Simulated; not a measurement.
**YTe: geometry relaxation**

System: YTe (Fm-3m, 2 atoms in the cell).
Method: DFT PBEsol, scalar-relativistic, plane waves, PAW, no spin polarisation.

The structure derives from an entry of the Crystallography Open Database. Figures and captions count atoms from 1; the log counts them from 0 in places.

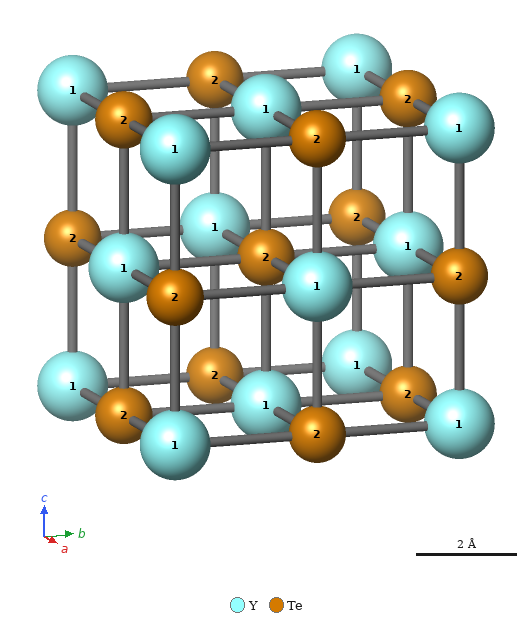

Fig. 1: The structure as given in the input (ball-and-stick view of the cell 4 times as large as that of the calculation, set on its symmetry axes, seen slightly off an axis; atoms are numbered from 1 in the order of the input). An atom can appear more than once, as a periodic image. Near neighbours in the periodic cell (some may lie outside the picture): Y has 6 Te at 3.05 Å; Te has 6 Y at 3.05 Å.

### Key numbers

```json
{"quantity": "outcome", "value": "converged"}
{"quantity": "space group (tolerance 0.01 Å)", "value": "Fm-3m (225)"}
{"quantity": "electrons treated", "value": "27"}
{"quantity": "free energy", "value": "−10699.3479 eV"}
{"quantity": "Fermi energy", "value": "12.319 eV"}
{"quantity": "gap on the k-point mesh", "value": "none (metallic)"}
{"quantity": "pressure", "value": "−0.01 GPa"}
{"quantity": "final volume", "value": "56.18 Å³"}
{"quantity": "largest force (length of the vector) at the end", "value": "under 0.001 eV/Å"}
{"quantity": "final cell", "value": "a = 4.299 Å, b = 4.299 Å, c = 4.299 Å, α = 60.00°, β = 60.00°, γ = 60.00°"}
{"quantity": "hardware", "value": "1 thread of Arm Neoverse V2, 24 GiB of memory available, shared host"}
{"quantity": "wall time", "value": "14 s"}
{"quantity": "peak memory", "value": "0.38 GiB"}
```

### Input file
```yaml
crystal:
  lattice:
    - [0.0, 3.0475, 3.0475]
    - [3.0475, 0.0, 3.0475]
    - [3.0475, 3.0475, 0.0]
  atoms:
    - { symbol: "Y", position: [0.0, 0.0, 0.0] }
    - { symbol: Te, position: [0.5, 0.5, 0.5] }
basis:
  ecutwfc: 420
kpoints:
  mp_grid: { grid: [12, 12, 12] }
hamiltonian:
  xc: pbesol
scf:
  occupations: { method: gaussian, width: 0.1 }
output:
  forces: true
  stress: true
  eigenvalues: true
  write_density: true
  write_potential: true
  elf: true
  volumetric_format: npy
relax:
  adjacent_minimum: "off"
  f_tol: 0.005
  max_steps: 80
  cell: { stress_tol: 0.05 }
```

Launched with:
```bash
dft run input.yaml --threads 1 --pin off --max-ram 2560MiB --backend cpu --events-out ev --progress --plain --runs-dir out
```

### Log
```
Engine: dft, aarch64-unknown-linux-gnu
Pseudopotentials: kind: paw
Pseudopotential: Y, paw, valence charge 11, recommended cutoff 420 eV (normal), Y.paw
Pseudopotential: Te, paw, valence charge 16, recommended cutoff 420 eV (normal), Te.paw
Functional definition: PBEsol
  exchange = pbesol_x
  correlation = pbesol_c
Crystal: 2 atoms, lattice volume = 56.606 Å³
Basis set: ecut = 420 eV, 1067 PW (Γ), exchange–correlation on 60×60×60 points (8 copies of the dense FFT grid, shifted against one another)
Bands: 18, of which v1, the nominal top of the filled ones, is band 14 counted from 1 (13 counted from 0)
Symmetry: 48 space group operations
Space group: Fm-3m (ITA 225), of the structure as read, at distance tolerance 3.8e-5 Å
k-points: 72 of 1728
Non-local potential: Y, projectors of the file, l = 0: 3, l = 1: 2, l = 2: 2, l = 3: 1
Non-local potential: Te, projectors of the file, l = 0: 2, l = 1: 2, l = 2: 2, l = 3: 2
PAW form: soft (Blöchl's): semilocal exchange-correlation on the pseudo side does not see the compensation charge
PAW frozen core: Y, regenerated for the run's functional, and the local potential with it (the file was generated under x = pbe(κ = 0.804, μ = 0.2195149727645171), c = pbe(β = 0.06672455060314922))
PAW frozen core: Te, regenerated for the run's functional, and the local potential with it (the file was generated under x = pbe(κ = 0.804, μ = 0.2195149727645171), c = pbe(β = 0.06672455060314922))
PAW one-centre angular grid: Y, 590 points (default); XC on 64 Gauss nodes
PAW one-centre angular grid: Te, 590 points (default); XC on 64 Gauss nodes
Initial density: superposition of atomic densities (neutral atoms: chi_scale 0, normalization atom), corrected by the library's trained network
Initial wavefunctions: pseudopotential atomic-orbital guess
Functional: x = pbesol(κ = 0.804, μ = 0.12345679012345678), c = pbesol(β = 0.046)
SCF iter   1: F=—  HF=-10699.349789 eV  |F-HF|=—  |Δ(HF+E_count)|=         —  Δρ=2.52e-3  dr2=4.03e-3  ethr=1.77e-3  ⟨swp⟩=5.8  Hψ=6525  notcnv=0
preconditioner: auto → Kerker (q_TF=auto, 2.412 Å⁻¹)  [metal: Δε(μ)=0.094 eV  Ē_g=7.651 eV  σ=0.100 eV  W_gap=0.42  n_scr=14 (ndim 8)  ℏωp=14.8 eV  f_vac=0.000  D(μ)=0.64/eV (n_scr^D=0)]
SCF iter   2: F=—  HF=-10699.347646 eV  |F-HF|=—  |Δ(HF+E_count)|=   2.14e-3  Δρ=1.56e-3  dr2=1.68e-3  ethr=1.49e-5  ⟨swp⟩=2.0  Hψ=2193  notcnv=0
SCF iter   3: F=—  HF=-10699.347306 eV  |F-HF|=—  |Δ(HF+E_count)|=   3.40e-4  Δρ=3.80e-4  dr2=7.32e-5  ethr=6.21e-6  ⟨swp⟩=2.0  Hψ=2170  notcnv=0
SCF iter   4: F=—  HF=-10699.347249 eV  |F-HF|=—  |Δ(HF+E_count)|=   5.69e-5  Δρ=1.70e-4  dr2=3.00e-5  ethr=2.71e-7  ⟨swp⟩=2.0  Hψ=2185  notcnv=0
SCF iter   5: F=—  HF=-10699.347243 eV  |F-HF|=—  |Δ(HF+E_count)|=   5.55e-6  Δρ=5.56e-5  dr2=2.61e-6  ethr=1.11e-7  ⟨swp⟩=2.0  Hψ=1564  notcnv=0
SCF iter   6: F=—  HF=-10699.347243 eV  |F-HF|=—  |Δ(HF+E_count)|=   4.37e-7  Δρ=1.43e-5  dr2=1.11e-7  ethr=9.69e-9  ⟨swp⟩=2.3  Hψ=1843  notcnv=0
SCF iter   7: F=-10699.347243 eV  HF=-10699.347243 eV  |F-HF|=1.26e-9  |Δ(HF+E_count)|=   2.53e-8  Δρ=1.71e-6  dr2=1.40e-9  ethr=3.70e-10  ⟨swp⟩=10.0  Hψ=8902  notcnv=0
SCF 1 converged in 7 iterations: F = -10699.347243 eV  dr2 = 1.40e-9
  greatest PAW one-centre occupation: 0.998 electrons in one spin orbital (limit 2), on the Te atom at site 1 (counted from 0), in its partial waves of l = 2
relax step   1: F+E_penalty+E_count = -10699.34724289 eV  Δ(F+E_penalty+E_count) = +0.000e0 eV  max|allowed force component| = 1.275e-29 eV/Å  Δτ_max = 0.0000 Å  P = -0.521 GPa  Ω = 56.606 Å³  (7 SCF iters, dr2 threshold 1.00e-7 eV, accepted)
Crystal: 2 atoms, lattice volume = 55.779 Å³
Initial density: handed on by an earlier stage of this run
Initial wavefunctions: those handed on with the density
iter 1 solved again at ethr=1.19e-6 eV; its pass at ethr=3.10e-3 eV (dr2=3.20e-4 eV) is discarded
SCF iter   1: F=—  HF=-10699.347597 eV  |F-HF|=—  |Δ(HF+E_count)|=         —  Δρ=5.85e-4  dr2=4.50e-4  ethr=1.19e-6  ⟨swp⟩=2.2  Hψ=7974  notcnv=0
preconditioner: auto → Kerker (q_TF=auto, 2.418 Å⁻¹)  [metal: Δε(μ)=0.100 eV  Ē_g=7.711 eV  σ=0.100 eV  W_gap=0.46  n_scr=14 (ndim 8)  ℏωp=14.9 eV  f_vac=0.000  D(μ)=0.63/eV (n_scr^D=0)]
SCF iter   2: F=—  HF=-10699.347489 eV  |F-HF|=—  |Δ(HF+E_count)|=   1.08e-4  Δρ=3.36e-4  dr2=1.45e-4  ethr=1.19e-6  ⟨swp⟩=2.0  Hψ=1531  notcnv=0
SCF iter   3: F=—  HF=-10699.347439 eV  |F-HF|=—  |Δ(HF+E_count)|=   5.00e-5  Δρ=6.81e-5  dr2=3.33e-6  ethr=5.36e-7  ⟨swp⟩=2.0  Hψ=1585  notcnv=0
SCF iter   4: F=—  HF=-10699.347439 eV  |F-HF|=—  |Δ(HF+E_count)|=   3.40e-7  Δρ=2.40e-5  dr2=4.71e-7  ethr=1.23e-8  ⟨swp⟩=2.6  Hψ=2088  notcnv=0
SCF iter   5: F=-10699.347439 eV  HF=-10699.347439 eV  |F-HF|=7.10e-9  |Δ(HF+E_count)|=   5.55e-8  Δρ=5.72e-6  dr2=2.78e-8  ethr=7.41e-10  ⟨swp⟩=10.1  Hψ=8910  notcnv=0
SCF 2 converged in 5 iterations: F = -10699.347439 eV  dr2 = 2.78e-8
relax step   2: F+E_penalty+E_count = -10699.34743875 eV  Δ(F+E_penalty+E_count) = -1.959e-4 eV  max|allowed force component| = 1.190e-29 eV/Å  Δτ_max = 0.0000 Å  P = +0.492 GPa  Ω = 55.779 Å³  energy of the carried Pulay correction = +8.715e-5 eV  (5 SCF iters, dr2 threshold 2.00e-7 eV, accepted)
Crystal: 2 atoms, lattice volume = 56.178 Å³
iter 1 solved again at ethr=2.91e-7 eV; its pass at ethr=3.10e-3 eV (dr2=7.86e-5 eV) is discarded
SCF iter   1: F=—  HF=-10699.348033 eV  |F-HF|=—  |Δ(HF+E_count)|=         —  Δρ=2.82e-4  dr2=1.06e-4  ethr=2.91e-7  ⟨swp⟩=2.2  Hψ=7619  notcnv=0
preconditioner: auto → Kerker (q_TF=auto, 2.415 Å⁻¹)  [metal: Δε(μ)=0.097 eV  Ē_g=7.700 eV  σ=0.100 eV  W_gap=0.44  n_scr=14 (ndim 8)  ℏωp=14.9 eV  f_vac=0.000  D(μ)=0.63/eV (n_scr^D=0)]
SCF iter   2: F=—  HF=-10699.348008 eV  |F-HF|=—  |Δ(HF+E_count)|=   2.44e-5  Δρ=1.62e-4  dr2=3.42e-5  ethr=2.91e-7  ⟨swp⟩=2.0  Hψ=1519  notcnv=0
SCF iter   3: F=—  HF=-10699.347997 eV  |F-HF|=—  |Δ(HF+E_count)|=   1.19e-5  Δρ=3.22e-5  dr2=7.23e-7  ethr=1.27e-7  ⟨swp⟩=2.0  Hψ=1585  notcnv=0
SCF iter   4: F=-10699.347996 eV  HF=-10699.347997 eV  |F-HF|=2.72e-8  |Δ(HF+E_count)|=   6.51e-8  Δρ=1.13e-5  dr2=1.04e-7  ethr=7.41e-10  ⟨swp⟩=10.9  Hψ=9592  notcnv=0
SCF 3 converged in 4 iterations: F = -10699.347996 eV  dr2 = 1.04e-7
relax step   3: F+E_penalty+E_count = -10699.34799649 eV  Δ(F+E_penalty+E_count) = -5.577e-4 eV  max|allowed force component| = 7.954e-30 eV/Å  Δτ_max = 0.0000 Å  P = -0.006 GPa  Ω = 56.178 Å³  energy of the carried Pulay correction = +4.487e-5 eV  (4 SCF iters, dr2 threshold 2.00e-7 eV, accepted)
Initial wavefunctions: pseudopotential atomic-orbital guess (no wavefunctions were taken with the density)
iter 1 solved again at ethr=1.22e-7 eV; its pass at ethr=3.10e-3 eV (dr2=3.30e-5 eV) is discarded
SCF iter   1: F=—  HF=-10699.347949 eV  |F-HF|=—  |Δ(HF+E_count)|=         —  Δρ=1.31e-5  dr2=1.08e-7  ethr=1.22e-7  ⟨swp⟩=3.2  Hψ=10287  notcnv=0
preconditioner: auto → Kerker (q_TF=auto, 2.415 Å⁻¹)  [metal: Δε(μ)=0.097 eV  Ē_g=7.694 eV  σ=0.100 eV  W_gap=0.44  n_scr=14 (ndim 8)  ℏωp=14.9 eV  f_vac=0.000  D(μ)=0.63/eV (n_scr^D=0)]
SCF iter   2: F=—  HF=-10699.347949 eV  |F-HF|=—  |Δ(HF+E_count)|=   3.29e-7  Δρ=8.50e-6  dr2=5.39e-8  ethr=3.99e-10  ⟨swp⟩=2.2  Hψ=2201  notcnv=0
SCF iter   3: F=—  HF=-10699.347949 eV  |F-HF|=—  |Δ(HF+E_count)|=   6.10e-9  Δρ=1.91e-6  dr2=1.95e-9  ethr=2.00e-10  ⟨swp⟩=2.0  Hψ=1573  notcnv=0
SCF iter   4: F=—  HF=-10699.347949 eV  |F-HF|=—  |Δ(HF+E_count)|=  1.44e-10  Δρ=4.04e-7  dr2=1.34e-10  ethr=7.23e-12  ⟨swp⟩=2.8  Hψ=2233  notcnv=0
SCF iter   5: F=-10699.347949 eV  HF=-10699.347949 eV  |F-HF|=0.00e0  |Δ(HF+E_count)|=  1.46e-11  Δρ=8.47e-8  dr2=3.76e-12  ethr=1.00e-12  ⟨swp⟩=7.1  Hψ=6312  notcnv=0
SCF 4 converged in 5 iterations: F = -10699.347949 eV  dr2 = 3.76e-12
relax step   4: F+E_penalty+E_count = -10699.34794938 eV  Δ(F+E_penalty+E_count) = +4.710e-5 eV  max|allowed force component| = 1.433e-29 eV/Å  Δτ_max = 0.0000 Å  P = -0.006 GPa  Ω = 56.178 Å³  stress off target by 6.16e-3 GPa  SCF on the basis re-selected at this cell (its energy is not comparable with the rows above)  (5 SCF iters)
```

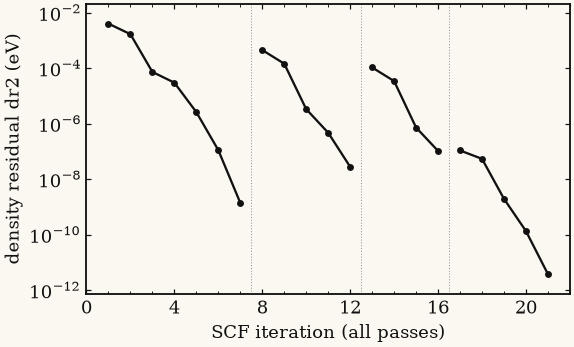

Fig. 2: Convergence of the self-consistent field: density residual dr2 against the SCF iteration. The dotted lines part the SCF passes of the relaxation: geometry steps, rejected trials and re-solves on a re-selected basis. The passes take 7, 5, 4 and 5 iterations.

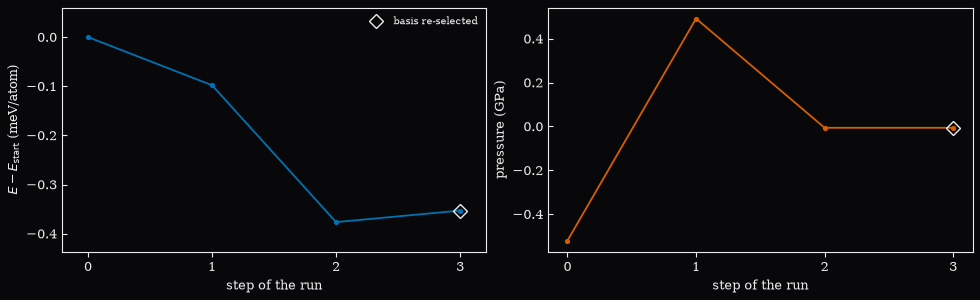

Fig. 3: Progress of the relaxation, step by step (the first geometry is step 0 here and step 1 in the log). The atoms keep their places relative to the cell (all moves are under 0.005 Å). After 2 geometry steps the energy has fallen by 0.4 meV per atom. All forces vanish by symmetry, so only the cell relaxes. Pressure: −0.52 GPa at the start and −0.01 GPa at the end. A last SCF at the same geometry on a re-selected plane-wave basis shifts the energy by +0.0 meV per atom.

```
basis re-selected at this cell: Δ(F+E_penalty+E_count) = +4.710e-5 eV, ΔP = +0.000 GPa vs the last step (what re-selecting the basis moved, of the pressure what is left beyond the Pulay correction that the steps carried, after the strain that the cell walked since its last selection, with what the two solves' SCF thresholds leave and, on support functions, any second-order correction that the steps lacked; it is no measure of the basis error at this ecutwfc). This SCF's stress stands 6.16e-3 GPa from its target on what of the cell is left free (relax.cell.stress_tol is 5.00e-2 GPa) and its largest allowed force component is 1.43e-29 eV/Å (relax.f_tol is 5.00e-3 eV/Å): within both
SCF converged after 5 iterations
Free energy (F): -10699.347949 eV
Harris-Foulkes:  -10699.347949 eV  (|F-HF|=0.00e0)
Internal energy: -10699.344793 eV  (E = F + TS)
E sigma→0 (E₀):  -10699.346371 eV
Entropy (-TS):   -0.003157 eV (-1.578 meV/atom)
Fermi energy:    12.319302 eV
--- Per-component energies (eV) ---
  E_band       = -327.114071
  E_kinetic    = 489.131628
  E_local      = -1732.511226  (includes V_loc(G=0)·N_el)
  E_nonlocal   = -255.753615
  E_hartree    = 956.765908
  E_xc         = -297.119014
  E_vxc        = -305.163650  (∫ρ·V_xc dr)
  E_paw        = -7359.129181  (= ΣΔE_a)
  E_vpaw       = -436.348875  (= ΣTr[D̂ρ^β])
  E_aug_tail   = -0.000183  (compensation charges beyond the density's cutoff)
  E_ewald      = -2501.252697
  E_core_change = 0.523588  (= ΣΔE_core)
  E_smearing   = -0.003157  (= −TS)
  E_closure    = -0.000000  (closes the sum)
  Σ components = -10699.347949   (vs F -10699.347949, Δ=0.00e0)
--- Forces (eV/Å), atoms counted from 1 ---
  atom   1  Y     -0.00000000     0.00000000     0.00000000
  atom   2  Te     0.00000000    -0.00000000     0.00000000
  max |Σ_I F_I| component: 2.39e-29 eV/Å
--- Stress (GPa, compression-positive) ---
       -0.006157      -0.000000      -0.000000
       -0.000000      -0.006157      -0.000000
       -0.000000      -0.000000      -0.006157
  P = ⅓ Tr σ = -0.0062 GPa (-0.062 kbar)
--- Band table (eV; the first three rows and the last of 72) ---
  k-point 0: bands = ["-31.3351", "-25.5047", "-25.5047", "-25.4759", "-25.4759", "-25.4759", "-11.3607", "-11.3607", "-11.3607", "-0.9980", "10.1169", "10.1169", "10.1169", "12.0247", "12.0247", "12.0247", "12.6503", "12.6503"]
  k-point 1: bands = ["-31.3346", "-25.5047", "-25.5047", "-25.4759", "-25.4758", "-25.4758", "-11.3710", "-11.3609", "-11.3609", "-0.9337", "9.5747", "9.8468", "9.8468", "12.1485", "12.1485", "12.1721", "13.0039", "13.0039"]
  k-point 2: bands = ["-31.3333", "-25.5049", "-25.5049", "-25.4758", "-25.4756", "-25.4756", "-11.3991", "-11.3613", "-11.3613", "-0.7513", "8.5604", "9.3266", "9.3266", "12.3268", "12.4280", "12.4280", "13.8531", "13.8531"]
  k-point 71: bands = ["-31.3269", "-25.5047", "-25.5021", "-25.4751", "-25.4751", "-25.4736", "-11.4387", "-11.4387", "-11.4081", "0.0205", "7.6340", "7.6340", "7.6953", "13.1053", "13.1053", "13.8003", "14.9017", "14.9861"]
--- Relaxed structure (3 steps of the walk, 3 accepted, 1 SCFs on fresh bases) ---
  F+E_penalty+E_count = -10699.34794938 eV   max|allowed force component| = 1.433e-29 eV/Å   (the final SCF, on the basis selected at the relaxed cell)
  cell:  # Å, volume = 56.1776 Å³
    - [-7.642862945416109e-34, 3.0397956719981534, 3.0397956719981534]
    - [3.0397956719981534, -4.331066227961251e-34, 3.0397956719981534]
    - [3.0397956719981534, 3.0397956719981534, -2.8022595141652977e-34]
  atoms:
    - { symbol: Y, position: [1.3166051028321884e-36, 4.114390946021387e-37, -2.2217711110107484e-36] }
    - { symbol: Te, position: [0.5, 0.5, 0.5] }
```

### Trajectory as extended XYZ (Å, eV, eV/Å), 4 frames, from step=1 to step=4
```
2
Lattice="0.0000 3.0475 3.0475 3.0475 0.0000 3.0475 3.0475 3.0475 0.0000" Properties=species:S:1:pos:R:3:forces:R:3 step=1 energy=-10699.34724 pressure_GPa=-0.52
Y     0.0000    0.0000    0.0000    0.0000   0.0000   0.0000
Te    3.0475    3.0475    3.0475    0.0000   0.0000   0.0000
2
Lattice="0.0000 3.0326 3.0326 3.0326 0.0000 3.0326 3.0326 3.0326 0.0000" Properties=species:S:1:pos:R:3:forces:R:3 step=2 energy=-10699.34744 pressure_GPa=0.49
Y     0.0000    0.0000    0.0000    0.0000   0.0000   0.0000
Te    3.0326    3.0326    3.0326    0.0000   0.0000   0.0000
2
Lattice="0.0000 3.0398 3.0398 3.0398 0.0000 3.0398 3.0398 3.0398 0.0000" Properties=species:S:1:pos:R:3:forces:R:3 step=3 energy=-10699.34800 pressure_GPa=-0.01
Y     0.0000    0.0000    0.0000    0.0000   0.0000   0.0000
Te    3.0398    3.0398    3.0398    0.0000   0.0000   0.0000
2
Lattice="0.0000 3.0398 3.0398 3.0398 0.0000 3.0398 3.0398 3.0398 0.0000" Properties=species:S:1:pos:R:3:forces:R:3 step=4 energy=-10699.34795 pressure_GPa=-0.01
Y     0.0000    0.0000    0.0000    0.0000   0.0000   0.0000
Te    3.0398    3.0398    3.0398    0.0000   0.0000   0.0000
```

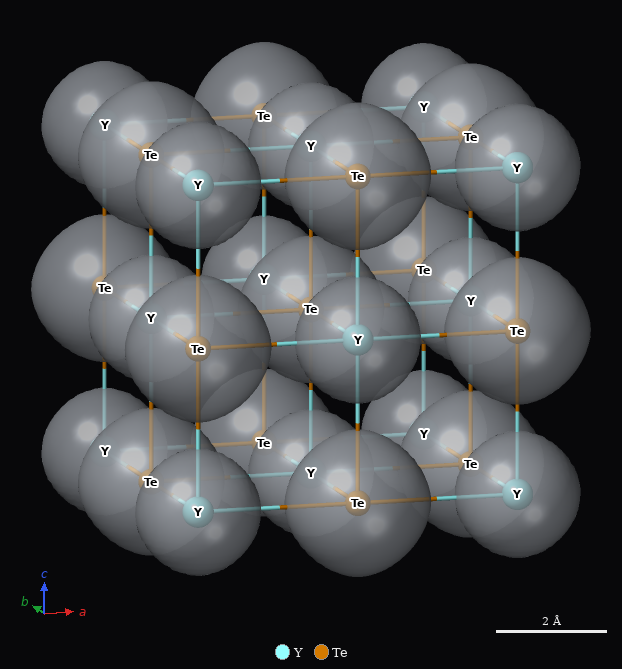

Fig. 4: Isosurface of the valence electron density at 0.3 e/Å³ (grey), seen slightly off an axis. Sticks mark near contacts. The outline is the cell set on symmetry axes. At this value the density breaks into separate islands; it holds about 80 % of the electrons treated as valence (semicore included). It is pinched off along the Y–Te (3.04 Å) contacts. On the grid the lowest density along these lines, outside the cores, is 0.21 e/Å³ (Y–Te, 3.04 Å). In a PAW calculation such maps are meaningful between the atoms, not at the nuclei.

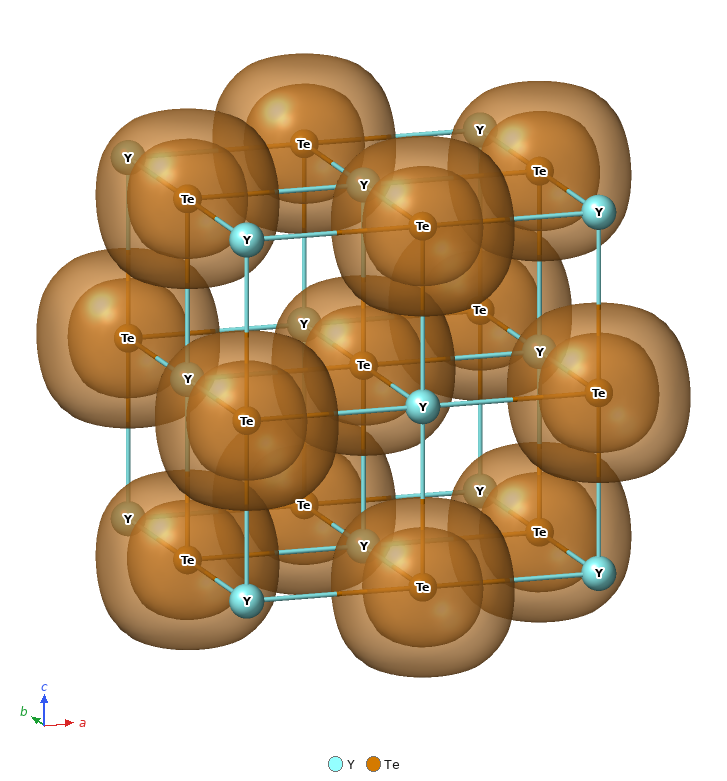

Fig. 5: Isosurface of the electron localisation function at 0.55 (orange), seen slightly off an axis. Core shells and regions of very low density are left out. Sticks mark near contacts. The outline is the cell set on symmetry axes. Values along the shortest contacts: Y–Te (3.04 Å): the ELF is about 0.35 at the midpoint (a polar contact without a shared pair, in a metal).

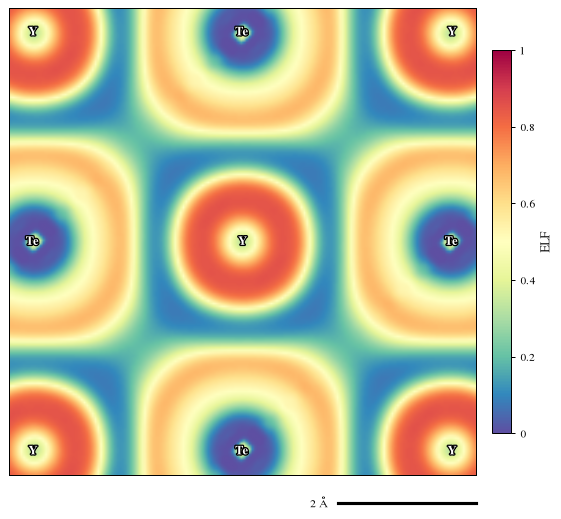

Fig. 6: Electron localisation function on the (001) plane of the conventional cell. Atoms in the plane: Y and Te. Y–Te (3.04 Å): the ELF is about 0.35 at the midpoint (a polar contact without a shared pair, in a metal). The strong features right at Y lie inside the PAW spheres (semicore, d or f shells) and say nothing about bonding.
